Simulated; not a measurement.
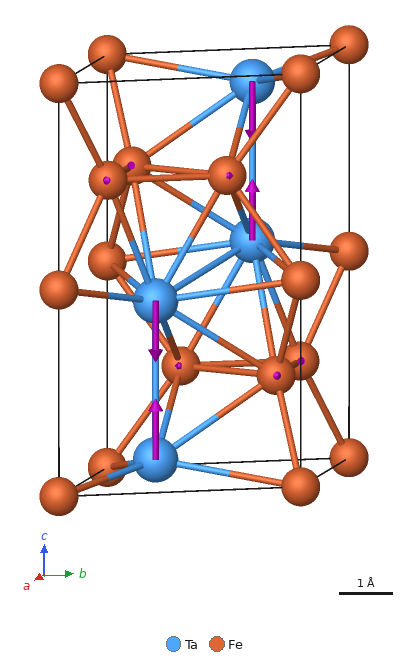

This is a relaxation of crystalline TaFe2 (built on the database_194 type) (coarse preliminary run). The starting structure is drawn; purple arrows show the displacements (the part carried along by the change of the cell is left out), magnified 20 times.

The picture is a ball-and-stick view of the cell of the calculation, seen slightly off an axis.

Case: structure listed in a database for this formula (P6_3/mmc, No. 194).

These are results of DFT PBE, scalar-relativistic, plane waves, PAW, not measurements.

The input:
```yaml
crystal:
  lattice:
    - [4.8647920671, 0.0, 0.0]
    - [-2.4323960335, 4.2130335142, 0.0]
    - [0.0, 0.0, 7.9055319]
  atoms:
    - { symbol: Ta, position: [0.66666667, 0.33333333, 0.44233399], spin: -0.23 }
    - { symbol: Ta, position: [0.33333333, 0.66666667, 0.94233399], spin: -0.23 }
    - { symbol: Ta, position: [0.33333333, 0.66666667, 0.55766601], spin: -0.23 }
    - { symbol: Ta, position: [0.66666667, 0.33333333, 0.05766601], spin: -0.23 }
    - { symbol: Fe, position: [0.33864307, 0.16932154, 0.75], spin: 1.82 }
    - { symbol: Fe, position: [0.16932154, 0.83067846, 0.25], spin: 1.82 }
    - { symbol: Fe, position: [0.16932154, 0.33864307, 0.25], spin: 1.82 }
    - { symbol: Fe, position: [0.83067846, 0.66135693, 0.75], spin: 1.82 }
    - { symbol: Fe, position: [0.0, 0.0, 0.0], spin: 1.93 }
    - { symbol: Fe, position: [0.66135693, 0.83067846, 0.25], spin: 1.82 }
    - { symbol: Fe, position: [0.83067846, 0.16932154, 0.75], spin: 1.82 }
    - { symbol: Fe, position: [0.0, 0.0, 0.5], spin: 1.93 }
basis:
  ecutwfc: 420
kpoints:
  mp_grid: { grid: [6, 6, 2] }
hamiltonian:
  xc: pbe
scf:
  occupations: { method: gaussian, width: 0.1 }
  lower_state_search: "off"
output:
  forces: true
  stress: true
  eigenvalues: true
  populations: true
magnetization:
  spin_polarized: true
relax:
  adjacent_minimum: "off"
  f_tol: 0.04
  max_steps: 70
  cell: { stress_tol: 0.4 }
```

Run as
```bash
dft run input.yaml --threads 1 --pin off --max-ram 2560MiB --backend cpu --events-out ev --progress --plain --runs-dir out
```

### Which element moves most?

Tantalum: up to 0.059 Å, against 0.006 Å for iron.

### Describe the change and its energy.

The largest moves relative to the cell, 0.059 Å, are those of Ta1, Ta2, Ta3 and Ta4. Ta4 goes along +c. By element the largest moves are Ta 0.059 Å, Fe 0.006 Å. The volume changes by −4.1 %, with a = b 4.865 → 4.781 Å (−1.7 %), c 7.906 → 7.854 Å (−0.7 %). Among the contacts that change: Ta1–Ta4 3.041 → 2.903 Å, Ta1–Fe10 2.869 → 2.797 Å, Fe5–Fe11 2.471 → 2.418 Å, Ta1–Fe12 2.845 → 2.807 Å. The space group stays P6_3/mmc (No. 194). After 4 accepted moves (5 points after the start) the energy has fallen by 0.187 eV per cell of the calculation. Largest force component: 0.33 eV/Å at the start, 0.021 eV/Å at the end. The pressure goes from −5.38 to −0.02 GPa. The SCF was repeated once at an unchanged geometry on a basis and grid sized afresh for the cell, which shifted the energy by 3.0 meV per cell of the calculation at most.

Limits of the set-up: the k-point mesh may be coarse for a cell with partly filled bands.

Run time: the PBE cell relaxation behind this (12 atoms in its input) took 6.3 min on one thread of Arm Neoverse V1, with a peak memory of 0.79 GiB. The host was shared, and the program was a development build.
